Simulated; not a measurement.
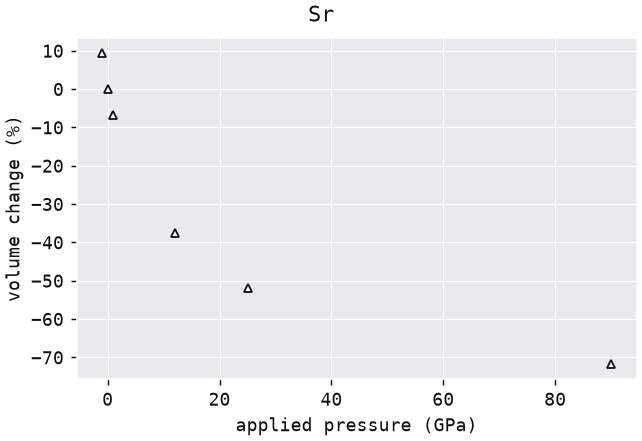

The figure shows the volume change against applied pressure for Sr, space group Fm-3m (No. 225).

Cell as given: a = 4.183 Å, b = 4.183 Å, c = 4.183 Å, α = 60.00°, β = 60.00°, γ = 60.00°; 1 atom.

Calculation: volume, enthalpy and cell of a crystal along a series of hydrostatic pressures at zero temperature, keeping its symmetry; changes are against the given cell; the k mesh follows the cell and the gap; plane waves with PAW datasets, Γ-centred k mesh. Level: PBEsol, no spin polarisation.

wave cutoff 420 eV; occupations Gaussian; k mesh at zero pressure 12×12×12; smearing width at zero pressure 0.1 eV.

The points at applied pressure 4 GPa and 50 GPa are left out of the plot. What values does the calculation give there?

```
applied pressure (GPa)  volume change (%)
                     4             -19.59
                    50             -63.80
```

Caveats: far from the equilibrium volume.

Time and hardware: 8 timed runs behind this took 1.5 to 23 s of wall time each (median 15 s), on 1 to 4 threads of Arm Neoverse V1 (where recorded). Among them: PBEsol cell relaxation, 1.5 s on 4 threads. Some hosts were shared, so the times are rough. The program was a development build.
